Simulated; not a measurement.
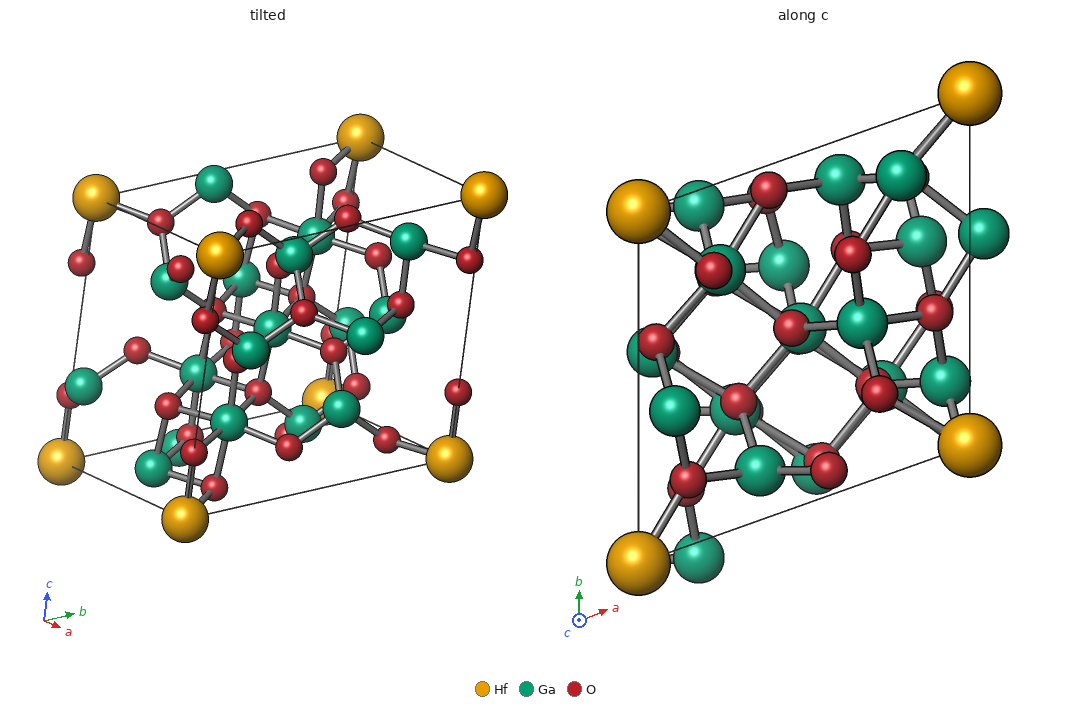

Drawn in the ball-and-stick manner and seen slightly off an axis and along the c axis. The edges of the simulation cell are marked. Cell: a = 7.541 Å, b = 7.654 Å, c = 8.421 Å, α = 72.48°, β = 75.38°, γ = 67.31°.

Write a short crystallographic description.

- Formula: HfGa₁₅O₂₄.
- The cell has no symmetry but its translations (space group P1).
- Counting shared atoms by their share gives 1 Hf, 15 Ga, 24 O, or 40 atoms.
- Each Hf has six O in a distorted octahedral arrangement at about 2.0 to 2.2 Å. Some metal-metal contacts may not be counted.
- The bonds build a three-dimensional framework.

The model was built from a structure listed in the Materials Project, repeated into a supercell with a point defect put in. The atoms were relaxed in a fixed cell with DFT PBEsol, scalar-relativistic, plane waves, PAW.

Run time: the PBEsol relaxation behind this (40 atoms in its input) took 32 s (wall time) on 8 threads of Arm Neoverse V2, with a peak memory of 2.1 GiB. The host was shared with other jobs. The program was a development build.
